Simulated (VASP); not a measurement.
CaCl2: space group P4_2/mnm (No. 136), a = 6.404 Å, b = 6.404 Å, c = 4.180 Å, α = 90.00°, β = 90.00°, γ = 90.00°. Source: the geometry relaxed with VASP Kohn-Sham DFT of a periodic cell, PBE with rVV10, VASP PAW PBE potentials, recommended (VASP 6.6.1). Forms under 0.4 % of the area are left out.

What shape follows from the Bravais–Friedel–Donnay–Harker rule?

Answer. The forms computed, by share of the surface:

| form | faces | d (Å) | share of area (%) |
| --- | --- | --- | --- |
| {110} | 4 | 4.528 | 58.8 |
| {101} | 8 | 3.500 | 41.2 |

The crystal is roughly equant (blocky). Widths along a, b and c stand as 1.00 : 1.00 : 1.09.

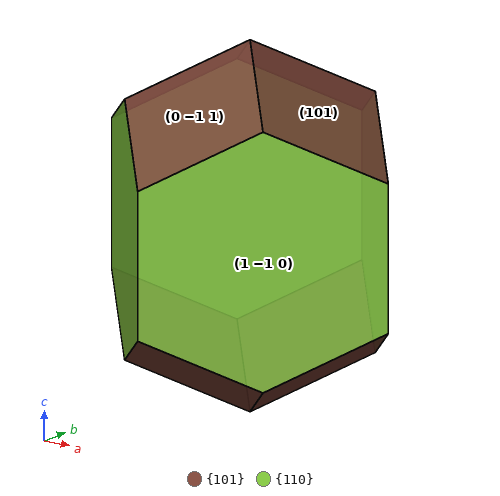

The computed shape, faces indexed. The rule is geometric and ignores bonding and growth conditions.

Run time: the VASP run behind this (6 atoms in its input) took 11 min of wall time on one MPI rank of Intel Xeon Platinum 8559C (Emerald Rapids). Command: `mpirun -np 1 vasp_std > vasp.out`. The host was shared with other jobs.
